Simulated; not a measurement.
Input

```
crystal:
  lattice:
    - [3.802, 0.0, 0.0]
    - [0.0, 3.802, 0.0]
    - [0.0, 0.0, 4.78764]
  atoms:
    - { symbol: Sn, position: [0.0, 0.5, 0.2385] }
    - { symbol: Sn, position: [0.5, 0.0, 0.7615] }
    - { symbol: O, position: [0.0, 0.0, 0.0] }
    - { symbol: O, position: [0.5, 0.5, 0.0] }
kpoints:
  mp_grid: { grid: [8, 8, 6] }
scf:
  occupations: { method: fermi_dirac, width: 0.01 }
hamiltonian:
  xc: pbesol
  pseudopotentials: { kind: paw }
output:
  forces: true
  stress: true
  eigenvalues: true
  efg: { contact_densities: true }
  write_density: true
  write_potential: true
  elf: true
  volumetric_format: npy
```

Run with:

```sh
dft run input.yaml --threads 1 --pin off --max-ram 6144MiB --backend cpu --events-out ev --progress --plain --runs-dir out
```

Below, planes, directions and counts refer to the conventional cell (a = 3.80 Å, b = 3.80 Å, c = 4.79 Å, α = 90.00°, β = 90.00°, γ = 90.00°).

Space group P4/nmm; changed on purpose from its base cell (zz strain of -1 %, PAW files).

The calculation used DFT, PBEsol, PAW with the program's default frozen-core files, scalar-relativistic.

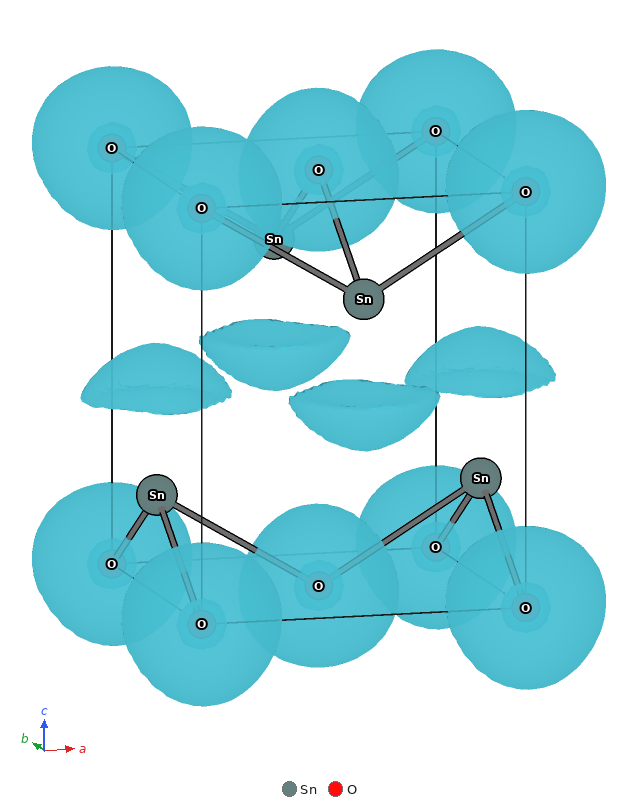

SnO. Isosurface of the electron localisation function at 0.6 (cyan), seen slightly off an axis. Only the valence region is drawn (cores and ρ < 0.01 e/Å³ removed). Sticks mark near contacts.

Core electrons are frozen (PAW), and the valence fields are smoothed inside the atomic spheres.

Question: What do the ELF domains correspond to?

Answer: The surface consists of two lobes on Sn, pointing away from the bonds (lone pairs) and two regions wrapped around O (the valence shell of each), counted in one cell of 4 atoms. Any copies at cell faces, edges or corners count once. Profiles from the grid: Sn–O (2.22 Å): the ELF peaks at about 0.85 in the valence shell of O, 0.6 Å from its nucleus, and is about 0.20 at the midpoint: no localised pair shows between them.

Timing: the run behind this (4 atoms in its input) took 8 s of wall time on one thread of Arm Neoverse V2, with a peak memory of 0.41 GiB. The host was shared with other jobs. The program was a development build.
